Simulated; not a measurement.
**Run report: Ga2AsP, single-point calculation**

Ga2AsP (4 atoms in the cell), computed with DFT r2SCAN, scalar-relativistic, plane waves, PAW, no spin polarisation.

The structure derives from a Materials Project entry.

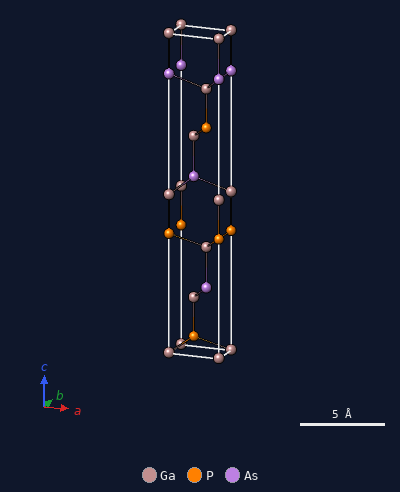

Figure 1. The structure as given in the input (ball-and-stick view of the cell 3 times as large as that of the calculation, set on its symmetry axes, seen slightly off an axis). Near neighbours in the crystal (not all of them lie inside the picture): Ga has 1 As at 2.45 Å and 3 P at 2.39 Å; Ga has 3 As at 2.42 Å and 1 P at 2.36 Å; P has 4 Ga at 2.36 to 2.39 Å; As has 4 Ga at 2.42 to 2.45 Å.

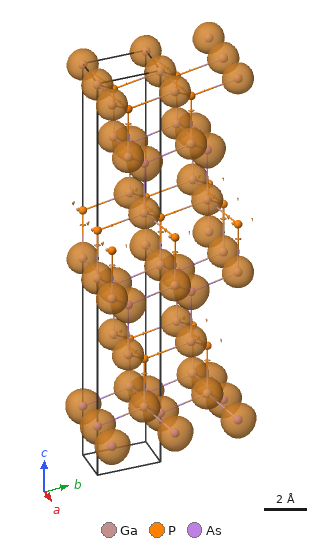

Figure 2. Isosurface of the valence electron density at 0.8 e/Å³ (orange), seen slightly off an axis. Sticks mark near contacts. The outline is the cell set on symmetry axes. At this value the density breaks into separate islands; it holds about 65 % of the electrons treated as valence (semicore included). It is pinched off along the Ga–P (2.36 Å) and Ga–As (2.42 Å) contacts. On the grid the lowest density along these lines, outside the cores, is 0.53 e/Å³ (Ga–P, 2.36 Å) and 0.5 e/Å³ (Ga–As, 2.42 Å). In a PAW calculation such maps are meaningful between the atoms, not at the nuclei.

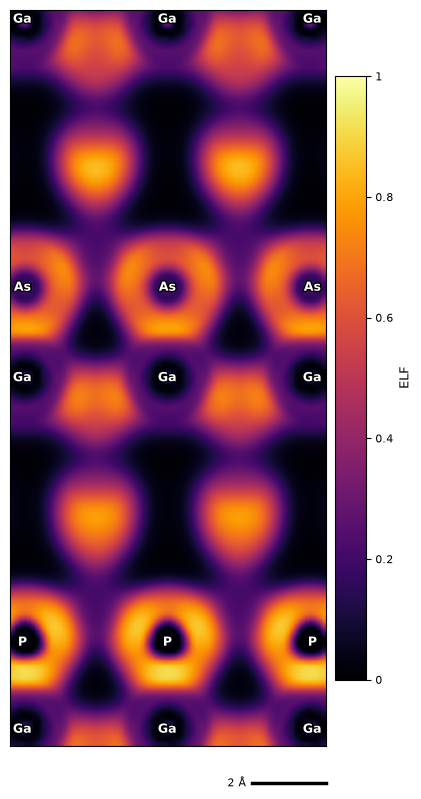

Figure 3. ELF on the (100) plane of the conventional cell. Atoms in the plane: Ga, P and As. Ga–As (2.45 Å): the ELF peaks at about 0.80 between the atoms, which marks a shared electron pair.

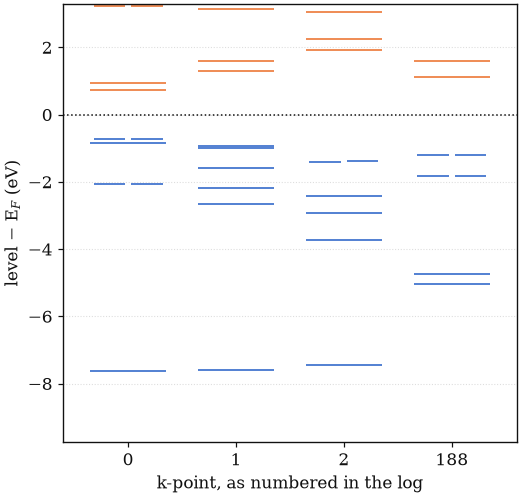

Figure 4. Kohn–Sham levels near the Fermi level (dotted) at the few k-points that the log prints; levels within 0.02 eV of each other stand side by side. Among these points the highest filled and lowest empty levels are 1.46 eV apart, which is the gap on the mesh.

The input and output of the run follow.

## Input file
```yaml
crystal:
  lattice:
    - [1.965109438, 1.134556463, 6.4172648725]
    - [-1.965109438, 1.134556463, 6.4172648725]
    - [0.0, -2.2691129261, 6.4172648725]
  atoms:
    - { symbol: Ga, position: [0.9975557, 0.9975557, 0.9975557] }
    - { symbol: Ga, position: [0.50249104, 0.50249104, 0.50249104] }
    - { symbol: P, position: [0.62501978, 0.62501978, 0.62501978] }
    - { symbol: As, position: [0.12493347, 0.12493347, 0.12493347] }
basis:
  ecutwfc: 500
kpoints:
  mp_grid: { grid: [12, 12, 12] }
hamiltonian:
  xc: r2scan
scf:
  occupations: { method: gaussian, width: 0.05 }
output:
  forces: true
  stress: true
  eigenvalues: true
  write_density: true
  write_potential: true
  elf: true
  volumetric_format: npy
```

Launched with:
```bash
dft run input.yaml --threads 1 --pin off --max-ram 2560MiB --backend cpu --events-out ev --progress --plain --runs-dir out
```

## What the program printed
```
basis.fft_grid_basis auto: the FFT boxes are laid along the combinations [[1, -1, 0], [0, 1, 0], [0, -1, 1]] of the cell's own vectors, 3.930, 6.807 and 3.930 Å long. The dense box has 30×50×30 points. Along the cell's own vectors, as sized, it would have 50×50×50, 2.78 times as many. Of the 6 symmetry operations that the crystal satisfies within crystal.symmetry.tolerance (time reversal apart; of a slab, those that keep its plane) the dense box along the cell's own vectors carries 6, and the one as laid loses 4 of those. basis.fft_grid_basis: typed keeps the cell's own vectors: state it where this run's energies or levels are differenced outside the engine with another run's, or held beside a run that keeps those vectors. Those combinations have planes normal to reciprocal vector 3, as the cell's own vectors have. Each planar average written beside output.write_density, output.write_potential has a row for each plane of the box: 30. The volumetric files lie along those combinations, not along the cell's own vectors: a cube or XSF file states them, and fields.json those of NumPy files.
Engine: dft, x86_64-unknown-linux-gnu
Pseudopotentials: kind: paw
Pseudopotential: Ga, paw, valence charge 13, recommended cutoff 500 eV (meta_gga), Ga.paw
Pseudopotential: P, paw, valence charge 5, recommended cutoff 500 eV (meta_gga), P.paw
Pseudopotential: As, paw, valence charge 15, recommended cutoff 500 eV (meta_gga), As.paw
Functional definition: r2SCAN
  parameter k0 = 0.174
  parameter k1 = 0.065
  parameter a1 = 4.9479
  exchange = r2scan_x(k0 = k0, k1 = k1, a1 = a1)
  correlation = r2scan_c
Crystal: 4 atoms, lattice volume = 85.845 Å³
Basis set: ecut = 500 eV, 2135 PW (Γ), FFT grids on a1−a2, a2, −a2+a3, exchange–correlation on 120×200×120 points (64 copies of the dense FFT grid, shifted against one another)
Bands: 28, of which v1, the nominal top of the filled ones, is band 23 counted from 1 (22 counted from 0)
Symmetry: 6 space group operations
Space group: R3m (ITA 160), of the structure as read, at distance tolerance 4.4e-5 Å
k-points: 189 of 1728 (time reversal used)
Non-local potential: Ga, projectors of the file, l = 0: 2, l = 1: 2, l = 2: 3, l = 3: 1
Non-local potential: P, projectors of the file, l = 0: 2, l = 1: 2, l = 2: 2
Non-local potential: As, projectors of the file, l = 0: 2, l = 1: 2, l = 2: 3, l = 3: 1
PAW form: soft (Blöchl's): semilocal exchange-correlation on the pseudo side does not see the compensation charge
PAW frozen core: Ga, regenerated for the run's functional (the file was generated under x = pbe(κ = 0.804, μ = 0.2195149727645171), c = pbe(β = 0.06672455060314922))
PAW frozen core: P, regenerated for the run's functional (the file was generated under x = pbe(κ = 0.804, μ = 0.2195149727645171), c = pbe(β = 0.06672455060314922))
PAW frozen core: As, regenerated for the run's functional (the file was generated under x = pbe(κ = 0.804, μ = 0.2195149727645171), c = pbe(β = 0.06672455060314922))
PAW one-centre angular grid: Ga, 590 points (default); XC on 160 Gauss nodes
PAW one-centre angular grid: P, 302 points (default); XC on 160 Gauss nodes
PAW one-centre angular grid: As, 590 points (default); XC on 160 Gauss nodes
Initial density: superposition of atomic densities (neutral atoms: chi_scale 0, normalization atom), corrected by the library's trained network
Initial wavefunctions: pseudopotential atomic-orbital guess
Functional: x = r2scan, c = r2scan; τ floored in thin density (d = 2e-4 eV/Å³)
SCF iter   1: F=—  HF=-13206.188124 eV  |F-HF|=—  |Δ(HF+E_count)|=         —  Δρ=8.43e-3  dr2=3.64e-2  dr2_τ=1.13e-2  ethr=1.77e-3  ⟨swp⟩=6.4  Hψ=23896  notcnv=0
preconditioner: auto → Resta (q_TF=auto, 2.459 Å⁻¹)  ε∞=3.5  [insulator: Δε(μ)=1.465 eV  Ē_g=15.086 eV  σ=0.050 eV  W_gap=1.00  n_scr=22 (ndim 8)  ℏωp=24.0 eV  f_vac=0.043  D(μ)=0.00/eV (n_scr^D=0)  ε∞_Penn≈3.5]
SCF iter   2: F=—  HF=-13206.204263 eV  |F-HF|=—  |Δ(HF+E_count)|=   1.61e-2  Δρ=1.99e-3  dr2=2.64e-3  dr2_τ=1.56e-4  ethr=7.92e-5  ⟨swp⟩=2.7  Hψ=12176  notcnv=0  defer=189
SCF iter   3: F=—  HF=-13206.203434 eV  |F-HF|=—  |Δ(HF+E_count)|=   8.29e-4  Δρ=1.83e-3  dr2=1.37e-3  dr2_τ=1.83e-5  ethr=5.75e-6  ⟨swp⟩=2.0  Hψ=8520  notcnv=0  defer=189
SCF iter   4: F=—  HF=-13206.203598 eV  |F-HF|=—  |Δ(HF+E_count)|=   1.64e-4  Δρ=3.66e-4  dr2=1.03e-4  dr2_τ=1.67e-6  ethr=2.98e-6  ⟨swp⟩=2.2  Hψ=9461  notcnv=0  defer=189
SCF iter   5: F=—  HF=-13206.203598 eV  |F-HF|=—  |Δ(HF+E_count)|=   2.57e-7  Δρ=9.21e-5  dr2=8.69e-6  dr2_τ=2.32e-7  ethr=2.23e-7  ⟨swp⟩=2.0  Hψ=9454  notcnv=0  defer=189
SCF iter   6: F=—  HF=-13206.203599 eV  |F-HF|=—  |Δ(HF+E_count)|=   1.09e-6  Δρ=3.94e-5  dr2=1.92e-6  dr2_τ=4.28e-8  ethr=1.89e-8  ⟨swp⟩=2.0  Hψ=9469  notcnv=0  defer=189
SCF iter   7: F=-13206.203600 eV  HF=-13206.203600 eV  |F-HF|=1.04e-8  |Δ(HF+E_count)|=   1.01e-6  Δρ=6.67e-6  dr2=5.55e-8  dr2_τ=1.40e-9  ethr=2.17e-10  ⟨swp⟩=14.5  Hψ=46006  notcnv=0
SCF 1 converged in 7 iterations: F = -13206.203600 eV  dr2 = 5.55e-8
  greatest PAW one-centre occupation: 0.999 electrons in one spin orbital (limit 2), on the As atom at site 3 (counted from 0), in its partial waves of l = 2
SCF converged after 7 iterations
Free energy (F): -13206.203600 eV
Harris-Foulkes:  -13206.203600 eV  (|F-HF|=1.04e-8)
Internal energy: -13206.203600 eV  (E = F + TS)
E sigma→0 (E₀):  -13206.203600 eV
Fermi energy:    8.234414 eV
--- Per-component energies (eV) ---
  E_band       = -401.838802
  E_kinetic    = 403.804638
  E_local      = -6392.865796  (includes V_loc(G=0)·N_el)
  E_nonlocal   = 217.473189
  E_hartree    = 3131.763933
  E_xc         = -257.502834
  E_vxc        = -268.616274  (∫ρ·V_xc dr)
  E_paw        = -6431.848529  (= ΣΔE_a)
  E_vpaw       = -638.695645  (= ΣTr[D̂ρ^β])
  E_aug_tail   = -0.000093  (compensation charges beyond the density's cutoff)
  E_vtau       = 13.523028  (kinetic-family band-sum trace: ∫τ·v_τ [+ j·A + Jᵃ·Aᵃ] dr)
  E_ewald      = -3874.173718
  E_core_change = -2.854390  (= ΣΔE_core)
  E_smearing   = -0.000000  (= −TS)
  E_closure    = -0.000000  (closes the sum)
  Σ components = -13206.203600   (vs F -13206.203600, Δ=0.00e0)
--- Forces (eV/Å), atoms counted from 1 ---
  atom   1  Ga     0.00000000    -0.00000000     0.01253964
  atom   2  Ga     0.00000000     0.00000000    -0.01033043
  atom   3  P     -0.00000000    -0.00000000     0.01484457
  atom   4  As     0.00000000     0.00000000    -0.01704827
  max |Σ_I F_I| component: 5.50e-6 eV/Å
--- Stress (GPa, compression-positive) ---
       -0.006868       0.000000       0.000000
        0.000000      -0.006868      -0.000000
        0.000000      -0.000000       0.078102
  P = ⅓ Tr σ = 0.0215 GPa (0.215 kbar)
--- Band table (eV; the first three rows and the last of 189) ---
  k-point 0: bands = ["-28.1594", "-28.1567", "-28.1567", "-28.1440", "-28.1440", "-7.8296", "-7.7603", "-7.7603", "-7.6786", "-7.6786", "-7.6548", "-7.6007", "-7.6007", "-7.5167", "-7.5167", "-5.6862", "-3.6729", "0.5963", "6.1577", "6.1577", "7.3987", "7.5028", "7.5028", "8.9648", "9.1846", "11.4722", "11.4722", "11.5703"]
  k-point 1: bands = ["-28.1593", "-28.1567", "-28.1566", "-28.1440", "-28.1439", "-7.8298", "-7.7635", "-7.7580", "-7.6798", "-7.6780", "-7.6543", "-7.6031", "-7.5986", "-7.5180", "-7.5166", "-5.6028", "-3.6177", "0.6492", "5.5669", "6.0556", "6.6467", "7.2552", "7.2993", "9.5276", "9.8186", "11.3885", "11.7573", "11.8320"]
  k-point 2: bands = ["-28.1592", "-28.1568", "-28.1565", "-28.1441", "-28.1437", "-7.8315", "-7.7711", "-7.7518", "-7.6827", "-7.6762", "-7.6556", "-7.6061", "-7.5930", "-7.5216", "-7.5163", "-5.3586", "-3.4615", "0.7833", "4.5055", "5.3032", "5.8058", "6.8385", "6.8514", "10.1609", "10.4912", "11.2877", "12.2887", "12.4445"]
  k-point 188: bands = ["-28.1594", "-28.1567", "-28.1567", "-28.1440", "-28.1440", "-7.8210", "-7.7588", "-7.7588", "-7.6762", "-7.6762", "-7.6720", "-7.6042", "-7.6042", "-7.5174", "-7.5174", "-5.0354", "-4.7803", "3.1953", "3.4881", "6.4111", "6.4111", "7.0320", "7.0320", "9.3437", "9.8416", "12.1696", "12.1696", "12.6783"]
```

## Results in brief

- outcome: converged
- space group (tolerance 0.01 Å): R3m (160)
- electrons treated: 46
- free energy: −13206.2036 eV
- Fermi energy: 8.234 eV
- gap on the k-point mesh: 1.46 eV
- pressure: 0.02 GPa
- largest force (length of the vector): 0.017 eV/Å
- hardware: 1 thread of Intel Xeon (Granite Rapids), 192 GiB of memory available, shared host
- wall time: 61 s
- peak memory: 0.82 GiB
